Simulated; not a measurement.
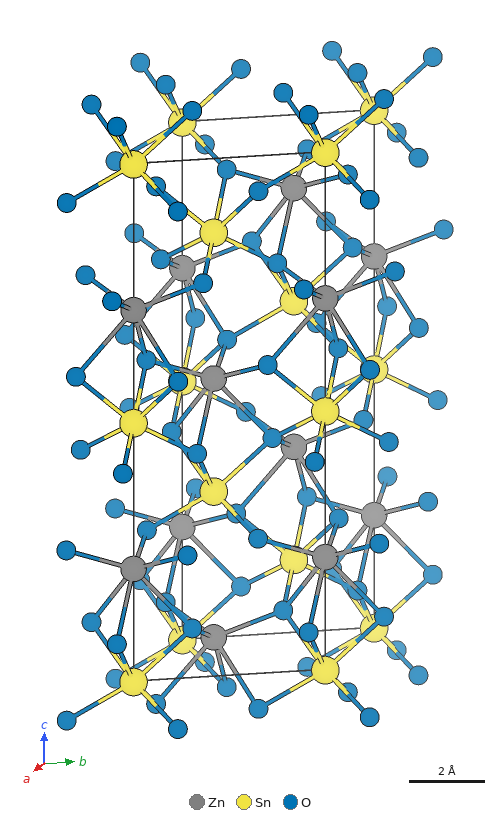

Ball-and-stick model, viewed slightly off an axis. The conventional unit cell is outlined; an atom on or near a face, edge or corner is repeated at each equivalent position. Some neighbours outside the box are added. Cell: a = 5.34 Å, b = 5.34 Å, c = 14.21 Å, α = 90.00°, β = 90.00°, γ = 120.00°.

Starting structure: a structure listed in the Materials Project. Earlier steps of the study may have refined or changed the cell and positions. A calculation with the program used it as input.

### Give a description of the structure.

Composition: ZnSnO$_{3}$. The space group is R3c (No. 161); the lattice is rhombohedral (trigonal R). Counting shared atoms by their share gives 6 Zn, 6 Sn, 18 O, or 30 atoms. Zn is linked to six O at about 2.0 to 2.4 Å. Sn is coordinated by six O in a distorted octahedral arrangement at about 2.1 Å. Around each O lie two Zn and two Sn (about 2.0 to 2.4 Å to Zn, 2.1 Å to Sn). The bonds build a three-dimensional framework.

Electronic-structure method: DFT PBE, scalar-relativistic, plane waves, PAW. Parameters: E_cut = 420 eV, k-points about 0.24 Å⁻¹ apart, Gaussian smearing of 0.02 eV, no spin polarisation.

### How large a gap does the method give, if there is one?

A semiconductor at this level, with a gap of 1.10 eV, direct.

### What are the atomic charges by Bader's partition?

Zn +1.28 e; Sn +2.42 e; O -1.23 e.

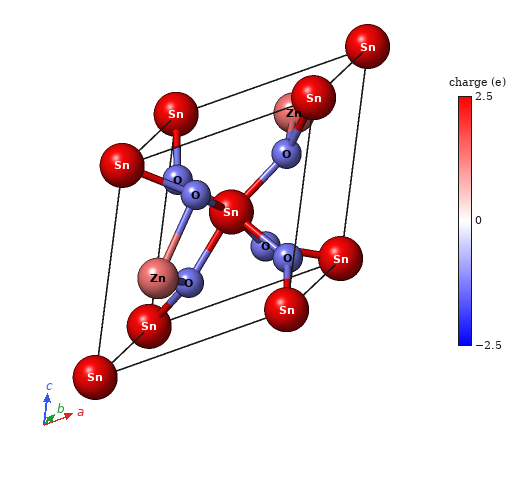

The atoms coloured by those charges. The run's cell of 10 atoms is drawn in a reduced setting, so axes and origin can differ from the first picture.

### Does this geometry sit at a stationary point of the energy?

Yes. All forces vanish to within 0.01 eV/Å. The pressure is 0.0 GPa, close to zero.

Cost: the PBE single point behind this (10 atoms in its input) took 96 s of wall time on 2 threads of Intel Xeon Platinum 8375C (Ice Lake), with a peak memory of 0.83 GiB. Launch command: `dft run input.yaml --threads 2 --pin off --max-ram 5120MiB --backend cpu --events-out ev --progress --plain --runs-dir out`. The host was shared, and the program was a development build.
